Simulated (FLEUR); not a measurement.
**CaSi2: 7 runs along one coordinate**

System: CaSi2 (P-3m1, 3 atoms in the cell).
Method: Kohn-Sham DFT of a periodic cell, PBE, all-electron, no spin polarisation (FLEUR MaX-R8.1 (later development tree)).

The 7 runs differ only in the geometry, by an even scaling of the cell at fixed fractional positions. The structure derives from an entry of the Crystallography Open Database.

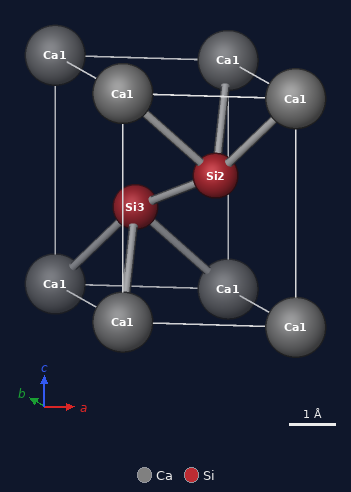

Figure 1. The structure of run 4 (ball-and-stick view of the cell of the calculation, seen slightly off an axis; atoms are numbered from 1 in the order of the input).

### Input of run 4
```
<?xml version="1.0" encoding="UTF-8" standalone="no"?>
<fleurInput fleurInputVersion="0.39">
   <comment>
      CaSi2                                                                                               
   </comment>
   <calculationSetup>
      <cutoffs Kmax="3.99" Gmax="12.4" GmaxXC="12.4" numbands="0"/>
      <scfLoop itmax="60" minDistance="0.00001" maxIterBroyd="15" imix="Anderson" alpha="0.05" precondParam="0.0" spinf="2.0" sdNocoIR="T"/>
      <coreElectrons ctail="T" frcor="F" kcrel="0" coretail_lmax="0"/>
      <xcFunctional name="pbe" relativisticCorrections="F"/>
      <magnetism jspins="1"/>
      <soc l_soc="F" theta="0.0" phi="0.0" spav="F"/>
      <expertModes spex="0" secvar="F"/>
      <geometryOptimization l_f="T" forcealpha="1.0" forcemix="BFGS" epsdisp="0.0005" epsforce="0.0002"/>
      <ldaU l_linMix="F" mixParam="0.05" spinf="1.0"/>
   </calculationSetup>
   <cell>
      <bzIntegration valenceElectrons="34.0" mode="hist" fermiSmearingEnergy="0.00183747">
         <kPointListSelection listName="default-1"/>
         <!-- k-points included here -->
         <xi:include xmlns:xi="http://www.w3.org/2001/XInclude" href="kpts.xml"> </xi:include>
      </bzIntegration>
      <!-- symmetry operations included here -->
      <xi:include xmlns:xi="http://www.w3.org/2001/XInclude" href="sym.xml"> </xi:include>
      <bulkLattice scale="1.0">
         <bravaisMatrix>
            <row-1>    7.2754455797099995     0.0000000000000000     0.0000000000000000</row-1>
            <row-2>   -3.6377227898549997     6.3007206959365858     0.0000000000000000</row-2>
            <row-3>    0.0000000000000000     0.0000000000000000     9.8265758479199992</row-3>
         </bravaisMatrix>
      </bulkLattice>
   </cell>
   <atomSpecies>
      <species name="Calcium (Ca)" element="Ca" atomicNumber="20">
         <mtSphere radius="2.66" gridPoints="879" logIncrement="0.014"/>
         <atomicCutoffs lmax="11" lnonsphr="8"/>
         <electronConfig flipSpins="F">
            <coreConfig>(1s1/2) (2s1/2) (2p1/2) (2p3/2)</coreConfig>
            <valenceConfig>(3s1/2) (3p1/2) (3p3/2) (4s1/2)</valenceConfig>
         </electronConfig>
         <energyParameters s="4" p="3" d="3" f="4"/>
         <lo type="SCLO" l="0" n="3" eDeriv="0"/>
         <lo type="HELO" l="1" n="4" eDeriv="0"/>
         <lo type="HELO" l="1" n="4" eDeriv="1"/>
         <lo type="SCLO" l="2" n="3" eDeriv="2"/>
         <lo type="SCLO" l="3" n="4" eDeriv="2"/>
      </species>
      <species name="Silicon (Si)" element="Si" atomicNumber="14">
         <mtSphere radius="2.08" gridPoints="711" logIncrement="0.016"/>
         <atomicCutoffs lmax="9" lnonsphr="7"/>
         <electronConfig flipSpins="F">
            <coreConfig>(1s1/2)</coreConfig>
            <valenceConfig>(2s1/2) (2p1/2) (2p3/2) (3s1/2) (3p1/2) (3p3/2)</valenceConfig>
            <stateOccupation state="(3p1/2)" spinUp="0.333333" spinDown="0.333333"/>
            <stateOccupation state="(3p3/2)" spinUp="0.666667" spinDown="0.666667"/>
         </electronConfig>
         <energyParameters s="3" p="3" d="3" f="4"/>
         <lo type="SCLO" l="0" n="2" eDeriv="0"/>
         <lo type="SCLO" l="1" n="2" eDeriv="0"/>
         <lo type="SCLO" l="2" n="3" eDeriv="2"/>
         <lo type="SCLO" l="3" n="4" eDeriv="2"/>
      </species>
   </atomSpecies>
   <atomGroups>
      <atomGroup species="Calcium (Ca)">
         <relPos label="                   1">.0000000000 .0000000000 .0000000000</relPos>
         <force calculate="T" relaxXYZ="TTT"/>
      </atomGroup>
      <atomGroup species="Silicon (Si)">
         <relPos label="                   2">-1.000/3.000 1.000/3.000 -2.000/5.000</relPos>
         <relPos label="                   3">1.000/3.000 -1.000/3.000 2.000/5.000</relPos>
         <force calculate="T" relaxXYZ="TTT"/>
      </atomGroup>
   </atomGroups>
   <output dos="F" band="F" slice="F">
      <checks vchk="F" cdinf="F"/>
      <bandDOS minEnergy="-.5*Htr" maxEnergy="0.5*Htr" sigma="0.015" storeEVData="T"/>
      <vacuumDOS vacdos="F" integ="F" star="F" nstars="0" locx1="0.0" locy1="0.0" locx2="0.0" locy2="0.0" nstm="0" tworkf="0.0"/>
      <unfoldingBand unfoldBand="F" supercellX="1" supercellY="1" supercellZ="1"/>
      <plotting iplot="0" polar="F">
         <plot TwoD="T" vec1="  1.0  0.0  0.0" vec2="  0.0  1.0  0.0" vec3="  0.0  0.0  1.0" zero="  0.0  0.0  0.0" file="plot"/>
      </plotting>
      <chargeDensitySlicing numkpt="0" minEigenval="0.0" maxEigenval="0.0" nnne="0" pallst="F"/>
      <specialOutput eonly="F"/>
      <moessbauerParams electricFieldGradient="T" isomerShift="T" coreHyperfine="T" valenceHyperfine="T"/>
      <magneticCircularDichroism mcd="F" energyLo="-10.0" energyUp="0.0"/>
   </output>
  <!-- We include the file relax.xml here to enable relaxations (see documentation) -->
  <xi:include xmlns:xi="http://www.w3.org/2001/XInclude" href="relax.xml"> <xi:fallback/> </xi:include>
</fleurInput>
```

Command:
```bash
inpgen -f crystal.txt -profile fastHighL; fleur_MPI
```

Lattice vectors (Å) and fractional positions of run 4:
```
   3.850000    0.000000    0.000000
  -1.925000    3.334198    0.000000
   0.000000    0.000000    5.200000
Ca  0.000000  0.000000  0.000000
Si  0.666667  0.333333  0.600000
Si  0.333333  0.666667  0.400000
```

Run 3 has the same physical settings and fractional positions; its lattice vectors (Å) are:
```
   3.824160    0.000000    0.000000
  -1.912080    3.311820    0.000000
   0.000000    0.000000    5.165100
```

### Results, with one run withheld

```tsv
run	volume per atom (Å³)	free energy per atom, from the lowest run given (meV)
1	20.915	5.98
2	21.360	0.12
3	21.805	?
4	22.250	0.00
5	22.695	4.99
6	23.140	12.93
7	23.585	23.48
```

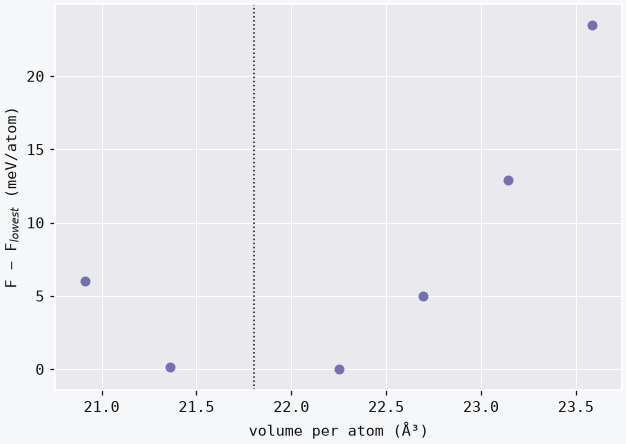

Figure 2. Free energy per atom of the runs given; the dotted line marks run 3.

What should run 3 give?

A cubic polynomial in V^(−2/3) (the Birch–Murnaghan form), fitted to the 6 runs given, misses them by at most 0.01 meV per atom. With x = V^(−2/3) − 0.12626 Å⁻², it reads F = 0.31892 − 2210 x + 5.9135e+05 x² + 2.7364e+05 x³ (meV per atom). At run 3 it gives −1.74 meV per atom, and the run itself gives −1.75. The fit has its minimum at 21.804 Å³ per atom, where V d²F/dV² gives 63.6 GPa. Cell shape and fractional positions are held, so this is the stiffness under even scaling; the relaxed bulk modulus wasn't computed.

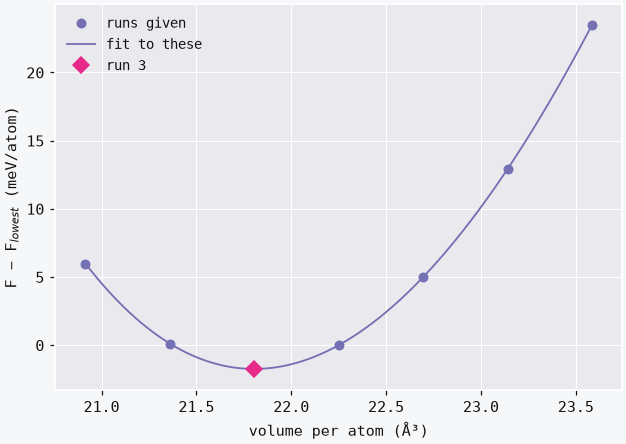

Figure 3. The fit and the withheld run.

### Output (run 3)
```
Welcome to FLEUR        (www.flapw.de)
      MaX-Release 8.1          (www.max-centre.eu)

 ========== k-point set info ==========
 Selected k-point list: default-1
 k-point list type: mesh
 8 x 8 x 5
 Number of k points: 40

 ------------Calculation Setup---------------------------
 Number of MPI-tasks      :            1
 Number of PE/node        :            1
 Number of OMP-threads    :            1
 Most efficient MPI parallelization for:
           1           2           4           5           8          10          20          40
 Additional eigenvalue parallelization possible
 Number of basis functions:          591
 Approximate size of matrices (H+S) per k-point:         0.005 GB
 --------------------------------------------------------

 Iteration:     1   Distance:       5.19094435 me/bohr^3

 Iteration:     2   Distance:       4.86043845 me/bohr^3

 Iteration:     3   Distance:       1.95094163 me/bohr^3

 Iteration:     4   Distance:       1.01777701 me/bohr^3

 Iteration:     5   Distance:       0.50125330 me/bohr^3

 Iteration:     6   Distance:       0.12138838 me/bohr^3

 Iteration:     7   Distance:       0.10613015 me/bohr^3

 Iteration:     8   Distance:       0.01447798 me/bohr^3

 Iteration:     9   Distance:       0.01568197 me/bohr^3

 Iteration:    10   Distance:       0.00371163 me/bohr^3

 Iteration:    11   Distance:       0.00091882 me/bohr^3

 Iteration:    12   Distance:       0.00058469 me/bohr^3

 Iteration:    13   Distance:       0.00010733 me/bohr^3

 Iteration:    14   Distance:       0.00010119 me/bohr^3

 Iteration:    15   Distance:       0.00000968 me/bohr^3

 ********************************************************************
 Run finished successfully
 Stop message:
   all done
 ********************************************************************
```

Wall times with 3 atoms in the input: PBE equation of state (6 runs), 66 to 91 s each; PBE single point, 2.1 min. They ran on one thread of Arm Neoverse V1. Each time covers all that its run computed. The hosts were shared, so the times are rough.
